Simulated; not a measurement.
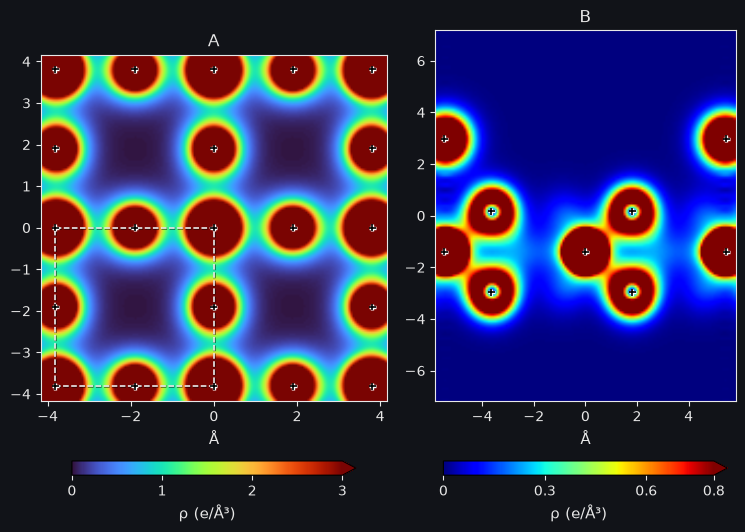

The valence pseudo-density of 2 systems, each on a plane through atoms (crosses mark nuclei in the plane).

Method: DFT PBE+D3(BJ), scalar-relativistic, plane waves, PAW.

System 1: WO3, the (010) plane of the conventional cell. Space group Pm-3m; a cell that goes back to a database of computed crystals (as listed there, or changed since), not necessarily the ambient phase; PAW files of the earlier set (soft_1).

```yaml
crystal:
  lattice:
    - [3.81584, 0.00000, 0.00000]
    - [0.00000, 3.81584, 0.00000]
    - [0.00000, 0.00000, 3.81584]
  atoms:
    - { symbol: W, position: [0.00000, 0.00000, 0.00000] }
    - { symbol: O, position: [0.00000, 0.00000, 0.50000] }
    - { symbol: O, position: [0.00000, 0.50000, 0.00000] }
    - { symbol: O, position: [0.50000, 0.00000, 0.00000] }
```

System 2: Mo4SeS8 (slab), the (110) plane of the calculation cell, a cut from vacuum to vacuum. A point of a scan over the structure, not its minimum; PAW files of the earlier set (soft_1); spin-polarised.

```cif
data_structure
_symmetry_space_group_name_H-M 'P 1'
_symmetry_Int_Tables_number 1
_cell_length_a 6.3081
_cell_length_b 6.3081
_cell_length_c 20.1349
_cell_angle_alpha 90.000
_cell_angle_beta 90.000
_cell_angle_gamma 120.000
_cell_volume 693.86
loop_
_atom_site_label
_atom_site_type_symbol
_atom_site_fract_x
_atom_site_fract_y
_atom_site_fract_z
_atom_site_occupancy
Mo1 Mo 0.00000 0.00000 0.27651 1
Mo2 Mo 0.00000 0.50000 0.27651 1
Mo3 Mo 0.50000 0.00000 0.27651 1
Mo4 Mo 0.50000 0.50000 0.27651 1
S1 S 0.16667 0.33333 0.35436 1
S2 S 0.16667 0.83333 0.35436 1
S3 S 0.66667 0.33333 0.35436 1
S4 S 0.66667 0.83333 0.35436 1
S5 S 0.16667 0.33333 0.19866 1
S6 S 0.16667 0.83333 0.19866 1
S7 S 0.66667 0.33333 0.19866 1
S8 S 0.66667 0.83333 0.19866 1
Se1 Se 0.50000 0.00000 0.49391 1
```

Question: Which map belongs to which system?

Answer: Panel A is system 1, WO3: the plane holds W and O. W–O (1.91 Å): ρ at the midpoint is about 1.1 e/Å³. Panel B is system 2, Mo4SeS8: the plane holds Mo, S and Se. Mo–S (2.40 Å): the density is about 0.61 e/Å³ at the midpoint.

Wall times: PBE+D3(BJ) cell relaxation (4 atoms), 21 s on one thread; PBE+D3(BJ) single point (13 atoms), 86 s on 4 threads. They ran on Arm Neoverse N1. Launch command of the longer: `dft run input.yaml --threads 4 --pin off --max-ram 12288MiB --backend cpu --events-out ev --progress --plain --runs-dir out`. This isn't a like-for-like benchmark. The hosts were shared, so the times are rough. The program was a development build.
